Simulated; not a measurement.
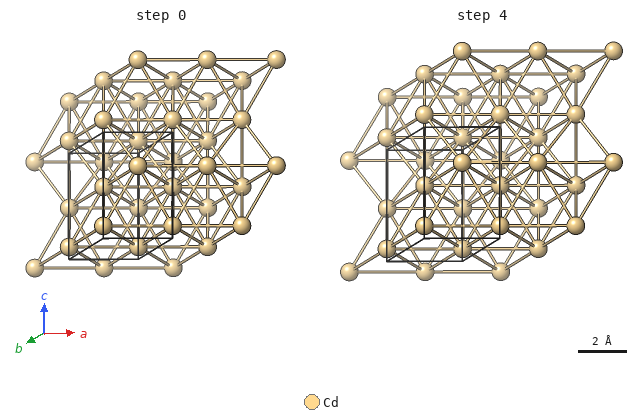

The structure of a crystal of Cd (a generated structure, set up in P6_3/mmc) (coarse preliminary run) before (left) and after (right) a relaxation, at one scale.

A ball-and-stick model of the cell of the calculation, repeated 3 × 3 × 2 with one cell outlined, seen from a free direction.

Case: Ag → Cd on all its sites, cell and atoms relaxed.

Theory: DFT r2SCAN, scalar-relativistic, plane waves, PAW. Set-up: plane-wave cutoff 500 eV; k-point mesh 6 × 6 × 4; occupations gaussian; smearing width 0.1 eV; no spin polarisation; cell and atoms relaxed; force threshold 0.05 eV/Å; at most 60 steps.

Question: Describe what moved and what it gained.

Answer: The atoms keep their places relative to the cell (all moves are under 0.005 Å). Cell: a = b 2.890 → 3.159 Å (+9.3 %), c 4.725 → 4.961 Å (+5.0 %). Volume +25.5 %. Among the contacts that change: Cd–Cd 2.890 → 3.159 Å, Cd–Cd 2.892 → 3.079 Å. The space group stays P6_3/mmc (No. 194). Over 3 accepted moves (4 points after the start) the energy falls by 265 meV per atom. All forces vanish by symmetry, so only the cell relaxes. Pressure: 23.80 GPa at the start and 0.16 GPa at the end. The SCF was repeated once at an unchanged geometry on a basis and grid sized afresh for the cell, which shifted the energy by 5.4 meV per atom at most.

The r2SCAN cell relaxation behind this (2 atoms in its input) took 28 s on one thread of Intel Xeon at 2.5 GHz (Skylake/Cascade Lake), with a peak memory of 0.43 GiB. Launch command: `dft run input.yaml --threads 1 --pin off --max-ram 2560MiB --backend cpu --events-out ev --progress --plain --runs-dir out`. The host was shared, so the time is rough. The program was a development build.
